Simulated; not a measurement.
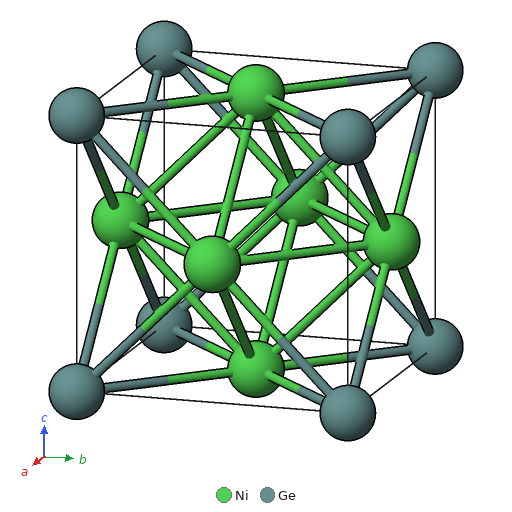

System: Ni₃Ge, space group Pm-3m (No. 221). The picture shows the cell.

The given structure:
```yaml
crystal:
  lattice:
    - [3.52491, 0.00000, 0.00000]
    - [0.00000, 3.52491, 0.00000]
    - [0.00000, 0.00000, 3.52491]
  atoms:
    - { symbol: Ni, position: [0.50000, 0.00000, 0.50000] }
    - { symbol: Ni, position: [0.00000, 0.50000, 0.50000] }
    - { symbol: Ni, position: [0.50000, 0.50000, 0.00000] }
    - { symbol: Ge, position: [0.00000, 0.00000, 0.00000] }
```

Calculation: one atom of a crystal moved along a line, all else fixed, by plane-wave density functional theory with PAW datasets, free energies less that of the undisturbed cell; scalar-relativistic. Level: PBEsol, no spin polarisation.

- wave cutoff: 420 eV
- k mesh: 14×14×14
- occupations: Gaussian
- smearing width: 0.15 eV
- k shift: (0, 0, 0) (mesh steps)
- start: relaxed
- moved atom: 4
- direction: (1, 0, 0) (Cartesian unit vector)

Describe the result: the energy change against displacement. The displacement takes the values −0.10, −0.06, −0.02, 0.00, 0.04, 0.08 Å.

The energy rises on both sides of the starting structure, which is therefore the lowest of these points. The energy change is 0.0345 eV/cell at displacement −0.10 Å and 0.0220 eV/cell at 0.08 Å; the lowest computed point is at displacement 0.00 Å (0.0000 eV/cell).

```csv
displacement (Å),energy change (eV/cell)
-0.10,0.0345
-0.06,0.0123
-0.02,0.0014
0.00,0.0000
0.04,0.0055
0.08,0.0220
```

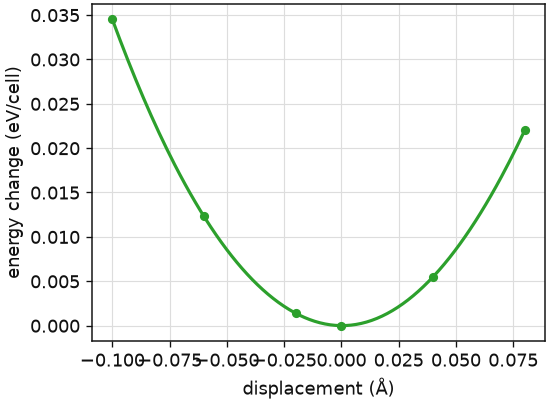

Keep in mind: no spin polarisation, a magnetic state may lie lower.

Timing: 6 of the runs behind this (PBEsol single point; inputs of 4 atoms) needed 12 to 62 s of wall time each (median 51 s), on one thread of virtual AMD Turin (Zen 5). Launch command: `dft run input.yaml --threads 1 --pin off --max-ram 2560MiB --backend cpu --events-out ev --progress --plain --runs-dir out`. The hosts were shared with other jobs. The program was a development build.
